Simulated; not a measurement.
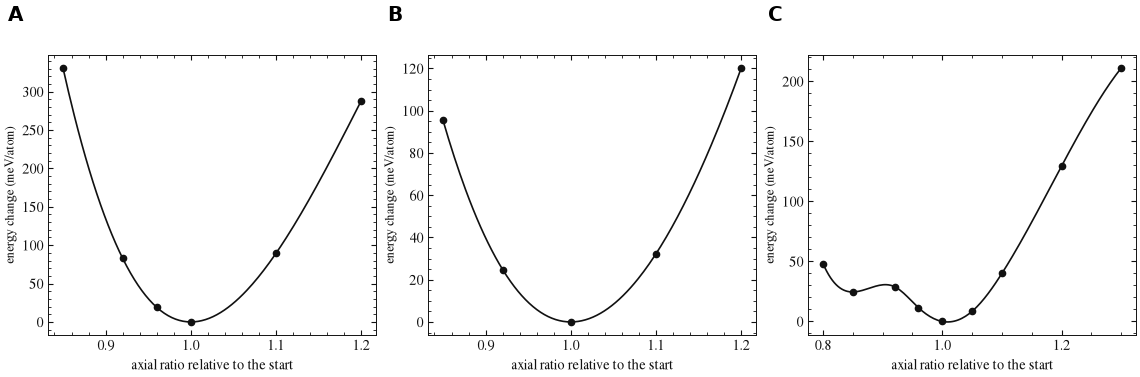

Each panel shows the energy change against relative axial ratio for one of these solids: CuO, Cccm (No. 66), 10.7 Å³/atom, path axial; Si₂Mo, I4/mmm (No. 139), 13.3 Å³/atom, path tetragonal; TaRu, P4/mmm (No. 123), 15.8 Å³/atom, path tetragonal.

Computed with an electronic-structure code: deformation of a crystal at fixed volume, lengths along the axis scaled against those across it, fractional coordinates fixed, by plane-wave density functional theory with PAW datasets, free energies less that of the undisturbed cell, pressure positive in compression; scalar-relativistic. Level: PBEsol, no spin polarisation.

Which panel belongs to which solid?

Answer. A is Si₂Mo (energy change from 0 meV/atom to 331 meV/atom); B is CuO (energy change from 0 meV/atom to 120 meV/atom); C is TaRu (energy change from 0 meV/atom to 211 meV/atom).

For CuO, limits of the calculation: no spin polarisation, a magnetic state may lie lower; the atomic fractions, and in a volume scan the shape, are frozen while scaling, which makes layered, chain and framework solids too stiff.

For Si₂Mo, limits of the calculation: the atomic fractions, and in a volume scan the shape, are frozen while scaling, which makes layered, chain and framework solids too stiff.

For TaRu, limits of the calculation: reference crystal is not relaxed; the atomic fractions, and in a volume scan the shape, are frozen while scaling, which makes layered, chain and framework solids too stiff.

Run times: 20 of the runs behind this (PBEsol single point; inputs of 2 to 4 atoms) needed 11 to 38 s of wall time each (median 24 s), on one thread of Arm Neoverse V2 or Intel Xeon Platinum 8488C (Sapphire Rapids). Launch command: `dft run input.yaml --threads 1 --pin off --max-ram 2560MiB --backend cpu --events-out ev --progress --plain --runs-dir out`. The hosts were shared, and the program was a development build.
